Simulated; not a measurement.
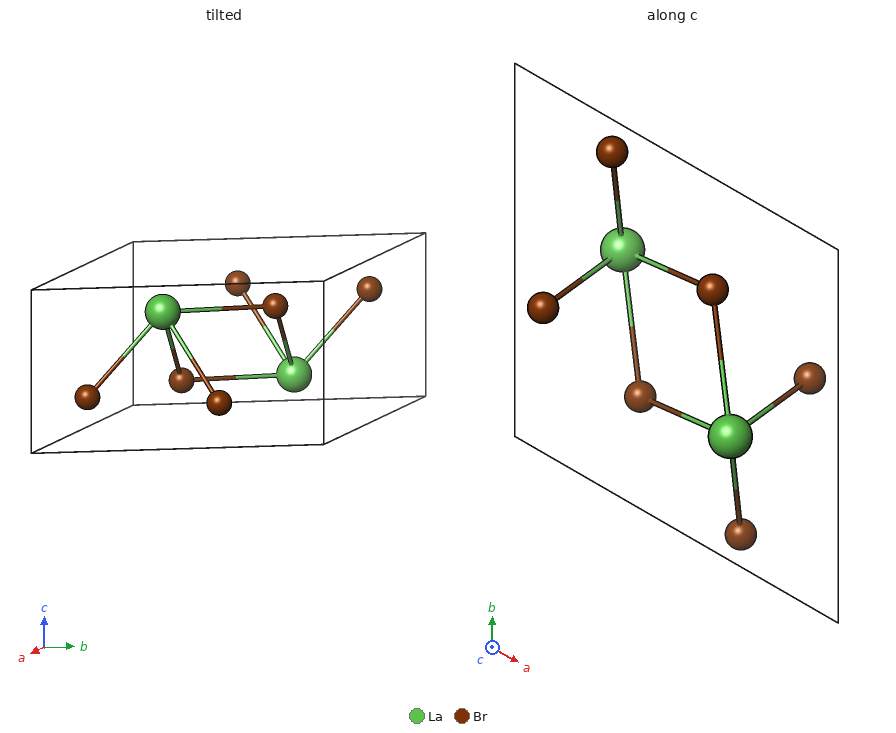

Drawn in the ball-and-stick manner and seen slightly off an axis and along the c axis. Lines trace the edges of the conventional unit cell.

LaBr3, space group P6_3/m (No. 176), a = 8.077 Å, b = 8.077 Å, c = 4.510 Å, α = 90.00°, β = 90.00°, γ = 120.00°. It goes back to a structure as deposited in the Crystallography Open Database. Earlier steps of the study may have refined or changed the cell and positions. It was run through an electronic-structure code as a DFT input.

This one geometry was computed with an electronic-structure code (DFT, plane waves, PAW) at five levels of theory: PBE, PBE0, r2SCAN, HSE06 and PBE with spin-orbit coupling. It was relaxed beforehand with r2SCAN.

Question: How does the band gap change with the level of theory?

Answer: PBE with spin-orbit coupling: a gap of 2.78 eV, indirect; PBE: a gap of 3.00 eV, indirect; r2SCAN: a gap of 3.54 eV, indirect; HSE06: a gap of 4.63 eV, direct; PBE0: a gap of 5.36 eV, direct.

Question: Collect the results in a table.

Answer:
| level | cutoff (eV) | k-mesh of the run's cell | gap (eV) | pressure (GPa) |
| --- | --- | --- | --- | --- |
| PBE | 420 | 6×6×6 | 3.00 | 0.4 |
| PBE0 | 420 | 3×3×4 | 5.36 | -0.3 |
| r2SCAN | 500 | 6×6×6 | 3.54 | 0.0 |
| HSE06 | 420 | 3×3×4 | 4.63 | -0.3 |
| PBE with spin-orbit coupling | 420 | 6×6×6 | 2.78 | 0.4 |

Gaps are taken on the k-mesh, the band path or extra points of each run.

Run times: 5 timed runs behind this (inputs of 8 atoms) took 7.9 to 75 s of wall time each (median 19 s), on 2 threads of AMD EPYC 7R13 (Zen 3), plus one NVIDIA H100 GPU for 3 of the runs. Of these: PBE band structure, 13 s on 2 threads; HSE06 single point, 75 s on one NVIDIA H100 GPU, with 2 threads. Each time covers all that its run computed. The hosts were shared, and the program was a development build.
